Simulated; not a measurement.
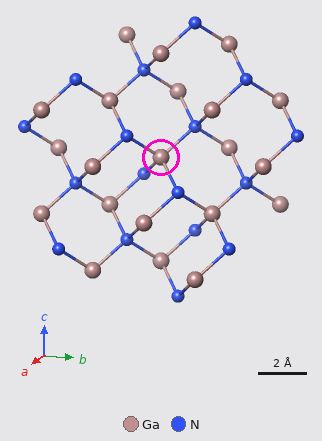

Perfect GaN. Style: ball-and-stick. Shown: the atoms within 6.0 Å of one point, in a slice 3.4 Å thick across the line of sight, slightly off an axis.

Theory: DFT PBE, scalar-relativistic, plane waves, PAW. Set-up: plane-wave cutoff 420 eV; k-point mesh 1 × 1 × 1; occupations gaussian; smearing width 0.01 eV; no spin polarisation. The cell is small and the k-mesh coarse, so the numbers are rough. The axes drawn are those of the host's conventional cell.

A gallium atom is replaced by yttrium at the ringed place, in charge state 0. The supercell has 32 sites, and the atoms are relaxed at the host's cell.

**Predict the relaxed surroundings of the defect.**

In the host the Ga atom has 4 N at 1.97 Å; the Y atom ends with 4 N at 2.16 Å. Of the host's atoms, a nitrogen atom moves furthest from its site, by 0.19 Å. Relaxing the atoms from the host's sites lowers the energy by 1.81 eV. At a tolerance of 0.02 Å the relaxed supercell has space group I-43m.

The relaxed defect, seen from the same direction:

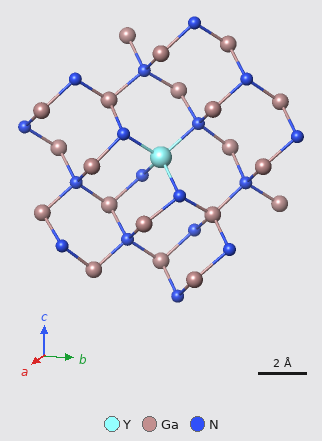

Wall times with 32 atoms in the input, where recorded: PBE single point, 0.84 s on 4 threads of Intel Xeon 6975P-C (Granite Rapids); PBE relaxation, 10 s on 4 threads of Intel Xeon at 2.7 GHz. Each time covers all that its run computed. The machines were shared, so the times are rough. The program was a development build.
